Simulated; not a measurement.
A periodic structure is given below.

```cif
data_structure
_symmetry_space_group_name_H-M 'P 1'
_symmetry_Int_Tables_number 1
_cell_length_a 4.7950
_cell_length_b 4.7950
_cell_length_c 4.7950
_cell_angle_alpha 90.000
_cell_angle_beta 90.000
_cell_angle_gamma 90.000
_cell_volume 110.25
loop_
_atom_site_label
_atom_site_type_symbol
_atom_site_fract_x
_atom_site_fract_y
_atom_site_fract_z
_atom_site_occupancy
Na1 Na 0.00000 0.00000 0.00000 1
H1 H 0.50000 0.00000 0.00000 1
Na2 Na 0.00000 0.50000 0.50000 1
H2 H 0.50000 0.50000 0.50000 1
Na3 Na 0.50000 0.00000 0.50000 1
H3 H 0.00000 0.00000 0.50000 1
Na4 Na 0.50000 0.50000 0.00000 1
H4 H 0.00000 0.50000 0.00000 1
```

**Say what kind of structure these coordinates give.**

This is NaH. The space group is Fm-3m (No. 225); the lattice is face-centred cubic. The prototype is rock salt (NaCl type). It has 8 atoms to the cell (4 Na, 4 H). Around each Na lie six H in an octahedral arrangement at 2.40 Å. The coordination shell of H holds six Na in an octahedral arrangement at 2.40 Å. The bonds build a three-dimensional framework.

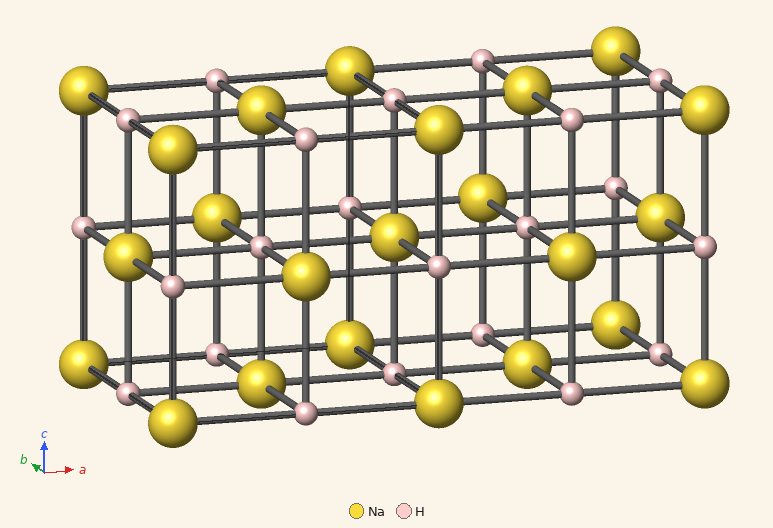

Ball-and-stick representation of a periodic structure, projected slightly off an axis. The structure is repeated 2×1×1 times; solid lines mark one conventional unit cell. Colours: sodium yellow, hydrogen pink.

The initial geometry was a structure as deposited in the Crystallography Open Database. Earlier steps of the study may have refined or changed the cell and positions. It went into a calculation with the program.
